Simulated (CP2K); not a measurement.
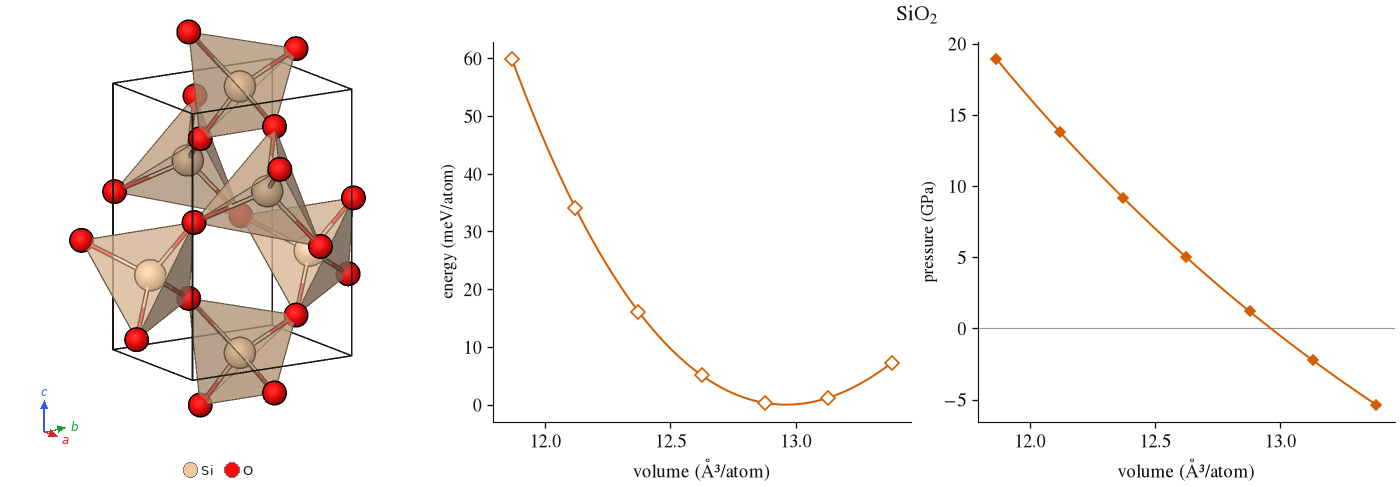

**Figure.** Energy and pressure against volume for SiO₂, space group P3_121 (No. 152). The conventional cell is drawn beside the plot.

A third-order Birch–Murnaghan fit gives V0 = 12.96 Å³/atom, B0 = 178 GPa and B′ = 4.2. The energy is 59.86 meV/atom at volume 11.87 Å³/atom and 7.21 meV/atom at 13.38 Å³/atom; the lowest computed point is at volume 12.88 Å³/atom (0.30 meV/atom). The pressure falls from 18.91 GPa at volume 11.87 Å³/atom to −5.36 GPa at 13.38 Å³/atom, and changes sign near 12.96 Å³/atom.

Calculation (CP2K 2026.2): DFT in Gaussian orbitals with a plane-wave density, no spin polarisation; energies at scaled volumes of the given cell, shape and fractions fixed, counted from the fit's minimum, third-order Birch-Murnaghan fit. Level: PBE.

- k mesh: 6×6×5
- occupations: Fermi–Dirac
- smearing width: 0.05 eV
- potentials: GTH PBE with UZH TZVP basis
- density cutoff: 8163 eV
- program settings: ngrids 4, basis sets Si TZVP-MOLOPT-PBE-GTH-q4, basis sets O TZVP-MOLOPT-PBE-GTH-q6, cutoff ry 600 Ry, rel cutoff ry 60 Ry

Cell as given: a = 4.915 Å, b = 4.915 Å, c = 5.431 Å, α = 90.00°, β = 90.00°, γ = 120.00°; 9 atoms.

Keep in mind: the atomic fractions, and in a volume scan the shape, are frozen while scaling, which makes layered, chain and framework solids too stiff.

The PBE equation of state behind this (9 atoms in its input) needed 6.8 min on 3 threads of AMD EPYC 7R43 (Zen 3). The host was shared with other jobs.
